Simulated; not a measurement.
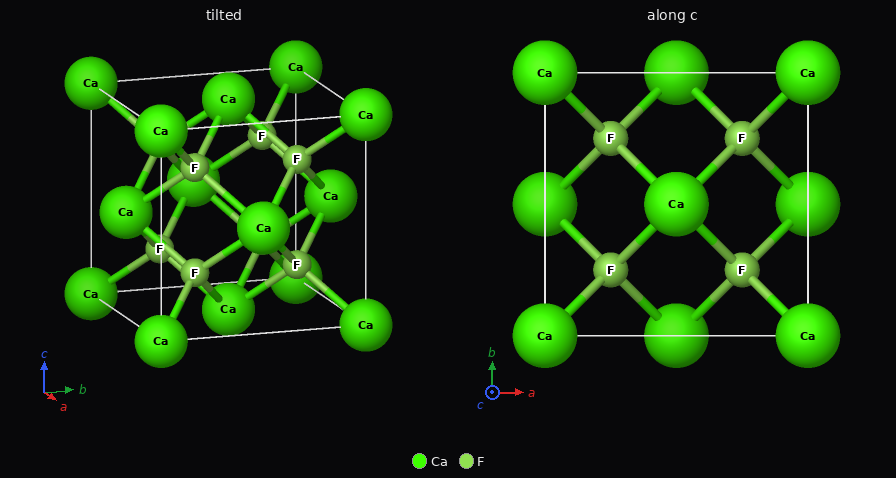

The figure gives a ball-and-stick picture of the atoms, viewed slightly off an axis and along the c axis. Lines trace the edges of the conventional unit cell. Cell: a = 5.51 Å, b = 5.51 Å, c = 5.51 Å, α = 90.00°, β = 90.00°, γ = 90.00°.

Starting structure: a structure as deposited in the Crystallography Open Database. Earlier steps of the study may have refined or changed the cell and positions. It went into a calculation with the program.

### Give a description of the structure.

The formula is CaF2. It belongs to space group Fm-3m (No. 225) and has a face-centred cubic lattice. The arrangement is known as fluorite (CaF₂ type). One cell contains 4 Ca, 8 F, 12 atoms in all. Ca is surrounded by eight F in a cubic arrangement at about 2.4 Å. The F atoms are each bonded to four Ca in a tetrahedral arrangement at about 2.4 Å. The bonds build a three-dimensional framework.

Electronic-structure method: DFT r2SCAN, scalar-relativistic, plane waves, PAW. Parameters: a 500 eV plane-wave basis, k-points about 0.25 Å⁻¹ apart, Gaussian smearing of 0.02 eV, no spin polarisation.

### Metal or not?

An insulator at this level, with a gap of 7.80 eV, indirect.

### List the Bader charges.

Ca +1.70 e; F -0.85 e.

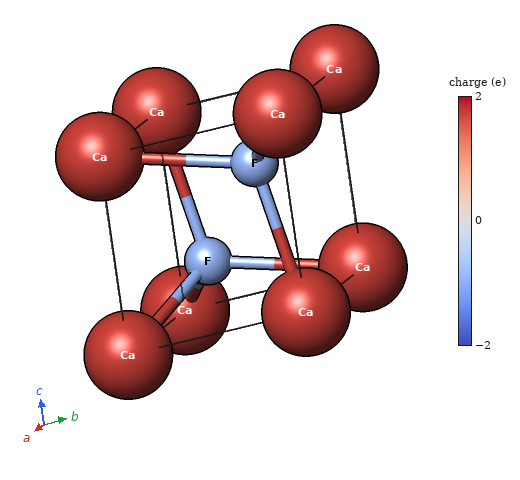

The atoms coloured by those charges. The run's cell of 3 atoms is drawn, so axes and origin can differ from the first picture.

### Does the calculation find this structure at rest?

No. All forces vanish to within 0.01 eV/Å. The pressure is -3.2 GPa, so the cell would contract.

A run of the r2SCAN single point behind this (3 atoms in its input) took 18 s of wall time on one thread of Arm Neoverse V1, with a peak memory of 0.41 GiB. Launch command: `dft run input.yaml --threads 1 --pin off --max-ram 2560MiB --backend cpu --events-out ev --progress --plain --runs-dir out`. The host was shared with other jobs. The program was a development build.
